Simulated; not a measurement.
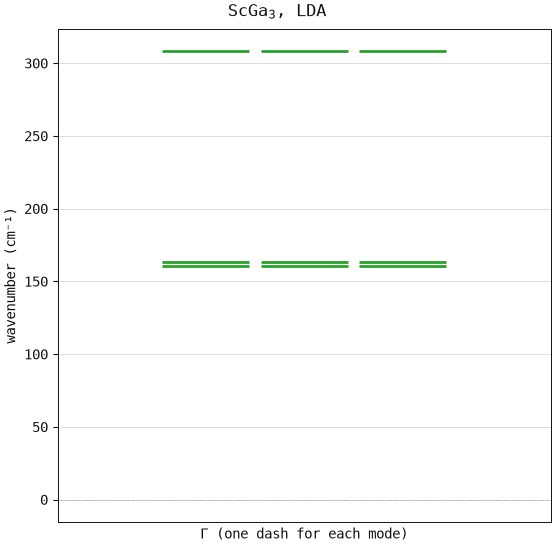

The plot gives the computed zone-centre optical phonon frequencies (the three acoustic modes are left out) for ScGa₃, space group Pm-3m (No. 221).

Starting cell:
```
Sc Ga
1.0
     3.88020    0.00000    0.00000
     0.00000    3.88020    0.00000
     0.00000    0.00000    3.88020
Sc Ga
1 3
Direct
  0.00000 0.00000 0.00000
  0.00000 0.50000 0.50000
  0.50000 0.00000 0.50000
  0.50000 0.50000 0.00000
```

How it was computed, with an electronic-structure code: harmonic phonon frequencies at the zone centre with atoms at rest in the given cell, without the long-range term of polar modes, the three translations left out, imaginary frequencies are negative; plane waves with PAW datasets, Γ-centred k mesh. Level: LDA, no spin polarisation.

- wave cutoff: 420 eV
- k mesh: 12×12×12
- occupations: Fermi–Dirac
- smearing width: 0.15 eV
- pressure: 10 GPa
- phonon method: linear response

**Is the structure dynamically stable by these modes?**

No frequency is imaginary, so the structure is stable to these displacements (zone-boundary modes weren't tested here).

**Where does the highest mode lie?**

The highest mode lies at 308.0 cm⁻¹.

Keep in mind: metal sensitive to the k mesh.

The computed values:

```
frequency (cm⁻¹)
           160.3
           160.3
           160.3
           163.4
           163.4
           163.4
           308.0
           308.0
           308.0
```

Timing: the LDA phonon run behind this took 3.7 min (wall time) on one thread of Arm Neoverse V2, with a peak memory of 2.2 GiB. The command was `dft run input.yaml --threads 1 --pin off --max-ram 3072MiB --backend cpu --events-out ev --progress --plain --runs-dir out`. The host was shared, and the program was a development build.
